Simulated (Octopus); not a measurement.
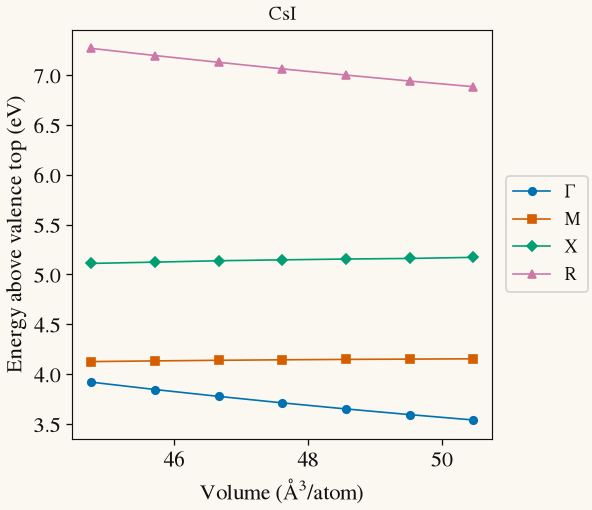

Lowest conduction level at each named k point, counted from the valence-band top at M.

System: CsCl-type CsI, space group Pm-3m, 2 atoms in the cell. The cell is scaled uniformly. Method: PBEsol, pseudodojo_pbesol (PseudoDojo 0.4, PBEsol), no spin polarisation, no spin-orbit coupling, 6×6×6 k mesh, Fermi-Dirac smearing of 0.05 eV (Octopus 16.4).

**How does each level move from 44.76 Å³/atom to 50.48 Å³/atom?**

Γ falls by 0.38 eV, M stays within 0.03 eV, X rises by 0.06 eV and R falls by 0.39 eV.

**What are the deformation potentials dE/d ln V?**

Straight lines against ln V have slopes of −3.2 eV at Γ, +0.2 eV at M, +0.5 eV at X and −3.2 eV at R.

**Which of these conduction levels is lowest, and does that change?**

The lowest is the one at Γ, over the whole range, so among these points the gap stays indirect.

The values:
| volume | Γ (eV) | M (eV) | X (eV) | R (eV) |
| --- | --- | --- | --- | --- |
| 44.76 Å³/atom | 3.92 | 4.13 | 5.11 | 7.27 |
| 45.71 Å³/atom | 3.85 | 4.13 | 5.12 | 7.20 |
| 46.67 Å³/atom | 3.78 | 4.14 | 5.14 | 7.13 |
| 47.62 Å³/atom | 3.71 | 4.14 | 5.15 | 7.06 |
| 48.57 Å³/atom | 3.65 | 4.15 | 5.16 | 7.00 |
| 49.52 Å³/atom | 3.59 | 4.15 | 5.16 | 6.94 |
| 50.48 Å³/atom | 3.54 | 4.15 | 5.17 | 6.88 |

Spin-orbit coupling is left out, which matters for Cs and I. LDA, GGA and most meta-GGA functionals understate gaps.

Cost: 7 timed runs behind this (PBEsol equation of state; inputs of 2 atoms) took 4.1 to 4.5 min of wall time each (median 4.4 min), on one thread of Arm Neoverse V2. Launch command: `OMP_NUM_THREADS=1 octopus > out.log`. The hosts were shared, so the times are rough.
